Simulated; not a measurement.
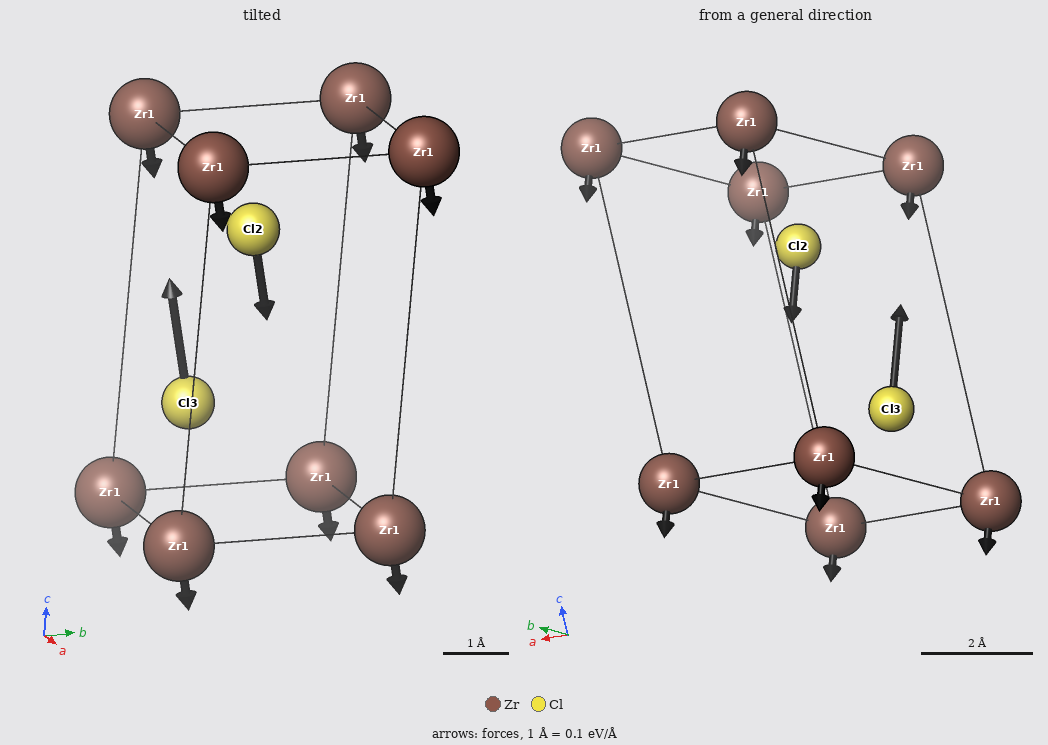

Shown here is a spheres-only view of the crystal, taken slightly off an axis and from a general direction. The parallelepiped is the cell (the run's own, in a reduced setting). The arrows are the computed forces on the atoms.

System: ZrCl₂. The numbers come from an electronic-structure code, DFT PBE+D3(BJ), scalar-relativistic, plane waves, PAW, using a cutoff energy of 420 eV, k-points about 0.18 Å⁻¹ apart, Gaussian smearing of 0.05 eV, no spin polarisation.

### Are the forces small enough to call this converged?

No. The atoms still feel forces of up to about 0.17 eV/Å, above a usual threshold of 0.01 to 0.03 eV/Å.

### Name the atom under the greatest force.

Cl3, about 0.17 eV/Å.

### How large is the mean force on each element?

Mean magnitudes: about Zr 0.055 eV/Å, Cl 0.14 eV/Å.

The initial geometry was a structure as deposited in the Crystallography Open Database. Earlier steps of the study may have refined or changed the cell and positions. It went into a calculation with the program.

Run time: the PBE+D3(BJ) single point behind this (3 atoms in its input) took 17 s of wall time on one thread (processor not recorded). The program was a development build.
